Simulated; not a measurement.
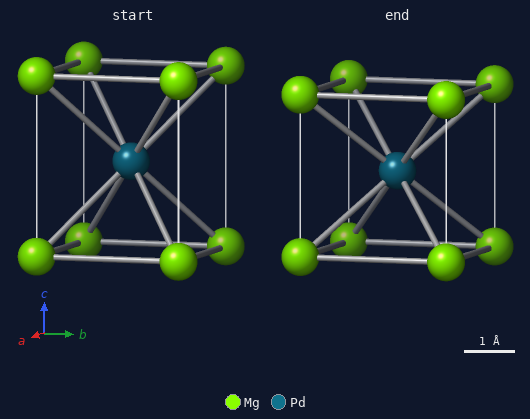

The structure of solid MgPd (a generated structure, set up in P4/mmm) before (left) and after (right) a relaxation, at one scale.

A ball-and-stick model of the cell of the calculation, seen slightly off an axis.

Case: Cd → Mg on all its sites, cell and atoms relaxed.

The calculation used an electronic-structure code, DFT PBE, scalar-relativistic, plane waves, PAW.

Input file:
```yaml
crystal:
  lattice:
    - [3.0404969679, 0.0, 0.0]
    - [0.0, 3.0404969679, 0.0]
    - [0.0, 0.0, 3.6958484151]
  atoms:
    - { symbol: Mg, position: [0.0, 0.0, 0.0] }
    - { symbol: Pd, position: [0.5, 0.5, 0.5] }
basis:
  ecutwfc: 420
kpoints:
  mp_grid: { grid: [14, 14, 12] }
hamiltonian:
  xc: pbe
scf:
  occupations: { method: gaussian, width: 0.1 }
output:
  forces: true
  stress: true
  eigenvalues: true
relax:
  adjacent_minimum: "off"
  f_tol: 0.01
  max_steps: 60
  cell: { stress_tol: 0.1 }
```

> Describe what moved and what it gained.

No atom moves by more than 0.005 Å relative to the cell. The drawn cell changes as follows: a = b 3.040 → 3.123 Å (+2.7 %), c 3.696 → 3.321 Å (−10.1 %); the volume changes by −5.2 %. Near-neighbour distances that change, for instance: Mg1–Mg1 3.040 → 3.123 Å, Pd2–Pd2 3.040 → 3.123 Å, Mg1–Pd2 2.835 → 2.763 Å. The space group stays P4/mmm (No. 123). Over 5 accepted moves (6 points after the start) the energy falls by 47.7 meV per cell of the calculation. All forces vanish by symmetry, so only the cell relaxes. The pressure goes from −4.48 to −0.05 GPa. At 1 point the geometry stayed and the basis and grid were re-selected for the new cell (energy shift of 0.5 meV per cell of the calculation at most each time).

Timing: the PBE cell relaxation behind this (2 atoms in its input) took 55 s (wall time) on one thread (processor not recorded). The program was a development build.
